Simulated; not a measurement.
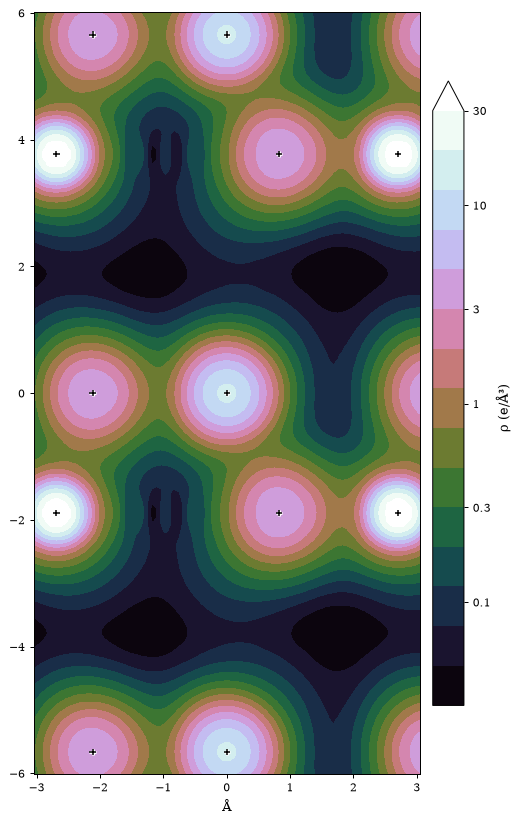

The valence electron density on a plane through atoms (crosses mark nuclei in the plane).

The calculation used DFT LDA, scalar-relativistic, plane waves, PAW.

Candidates:
A. InGaN2, a = 3.27 Å, b = 3.27 Å, c = 5.39 Å, α = 90.00°, β = 90.00°, γ = 120.00°. Space group P3m1; a cell that goes back to a database of computed crystals (as listed there, or changed since), not necessarily the ambient phase; computed pressure about 8 GPa in this cell.
B. TaN, a = 3.15 Å, b = 3.15 Å, c = 6.10 Å, α = 90.00°, β = 90.00°, γ = 120.00°. Space group P6₃mc; computed pressure about −12 GPa in this cell.

### Which system is this?

Candidate A: InGaN2 on the (110) plane of the conventional cell, which holds In, Ga and N. Ga–N (1.88 Å): ρ at the midpoint is about 0.86 e/Å³. In–N (2.06 Å): ρ at the midpoint is about 0.71 e/Å³.

Wall time of the runs with 4 atoms in the input: LDA cell relaxation, 38 s; LDA single point, 57 s. They ran on one thread of AMD EPYC 9R45 (Zen 5). The times give a sense of scale, and aren't a controlled comparison. The hosts were shared with other jobs. The program was a development build.
